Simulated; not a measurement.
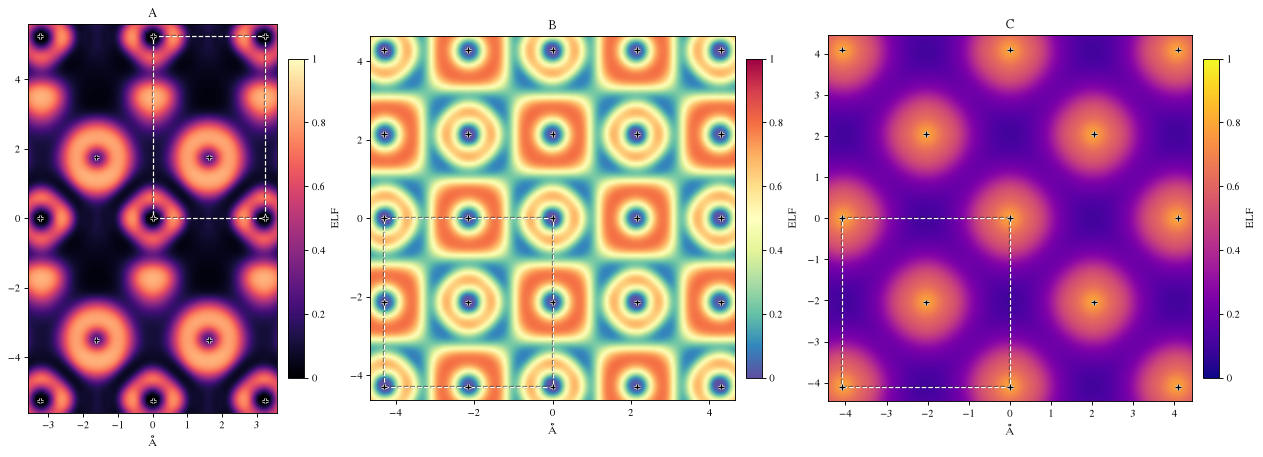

The electron localisation function of 3 systems, each on a plane through atoms (crosses mark nuclei in the plane).

All numbers below come from DFT PBEsol, scalar-relativistic, plane waves, PAW.

System 1: TiO, the (110) plane of the conventional cell. Space group P-6m2; computed pressure about −40 GPa in this cell; computed without spin polarisation.

System 2: TiC, the (100) plane of the conventional cell. Space group Fm-3m; a cell that goes back to a database of computed crystals (as listed there, or changed since), not necessarily the ambient phase; computed without spin polarisation.

System 3: Au, the (010) plane of the conventional cell. Space group Fmmm; changed on purpose from its base cell (strain +0.0025 x Voigt [1, -1, 0, 0, 0, 0], atoms carried along); computed without spin polarisation.

```
CELL_PARAMETERS angstrom
0.00000 -4.08077 0.00000
0.00000 0.00000 4.09100
-4.10123 0.00000 0.00000
ATOMIC_POSITIONS crystal
Au 0.50000 0.00000 0.50000
Au 0.00000 0.00000 0.00000
Au 0.50000 0.50000 0.00000
Au 0.00000 0.50000 0.50000
```

Which map belongs to which system?

Answer. Panel A is system 1, TiO: the plane holds Ti and O. Ti–O (2.38 Å): the ELF peaks at about 0.85 in the valence shell of O, 0.6 Å from its nucleus, and is about 0.10 at the midpoint; no shared electron pair shows on this line. Panel B is system 2, TiC: the plane holds Ti and C. Ti–C (2.15 Å): the ELF peaks at about 0.80 in the valence shell of C, 0.7 Å from its nucleus, and is about 0.30 at the midpoint. Panel C is system 3, Au: the plane holds Au. Au–Au (2.89 Å): the ELF is about 0.20 at the midpoint: no localised pair shows between them.

Wall time of the runs: PBEsol cell relaxation (2 atoms), 8.6 s on one thread of Arm Neoverse V2; PBEsol single point (2 runs), 8.2 to 14 s each on one thread of Intel Xeon Platinum 8488C (Sapphire Rapids). Launch command: `dft run input.yaml --threads 1 --pin off --max-ram 2560MiB --backend cpu --events-out ev --progress --plain --runs-dir out`. Each time covers all that its run computed. The hosts were shared, so the times are rough. The program was a development build.
